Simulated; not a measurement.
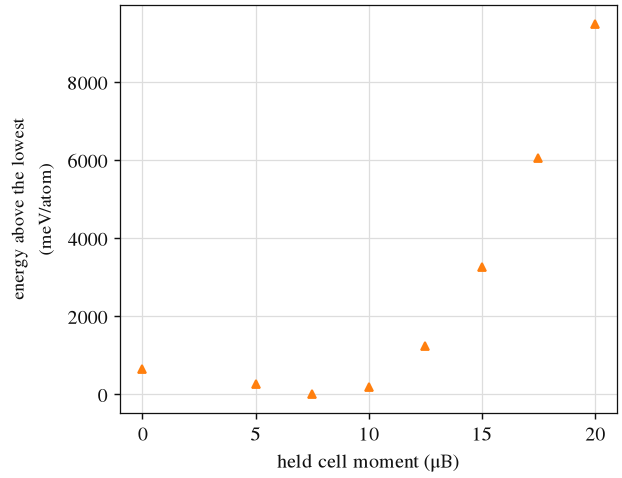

How it was computed, with an electronic-structure code: fixed-spin-moment curve at fixed atoms: the total collinear moment of the cell is held, energies count from the lowest point of the curve; plane-wave DFT of a periodic cell. Level: r2SCAN, collinear spin.

| setting | value |
| --- | --- |
| cell charge | 0 e |
| exact exchange fraction | 0 |
| potentials | PAW default |
| wave cutoff | 500 eV |
| k mesh | 12x12x12 |
| k shift | none |
| occupation rule | Gaussian |
| occupation width | 0.1 eV |

Structure:
```
CELL_PARAMETERS angstrom
3.53570 0.00000 0.00000
0.00000 3.53570 0.00000
0.00000 0.00000 3.53570
ATOMIC_POSITIONS crystal
Fe 0.00000 0.00000 0.00000
Co 0.50000 0.50000 0.00000
Co 0.50000 0.00000 0.50000
Co 0.00000 0.50000 0.50000
```

Caption: Energy above the lowest against held cell moment for FeCo₃, space group Pm-3m (No. 221).

The energy above the lowest is 648 meV/atom at held cell moment 0.0 μB and 9494 meV/atom at 20.0 μB; the lowest computed point is at held cell moment 7.5 μB (0 meV/atom), and no other minimum shows.

Keep in mind: one run started without moments; not tested for a lower state.

Run times: 8 timed runs behind this (r2SCAN single point; inputs of 4 atoms) needed 12 to 42 s of wall time each (median 34 s), on one thread of Intel Xeon 6975P-C (Granite Rapids). Launch command: `dft run input.yaml --threads 1 --pin off --max-ram 2560MiB --backend cpu --events-out ev --progress --plain --runs-dir out`. The hosts were shared with other jobs. The program was a development build.
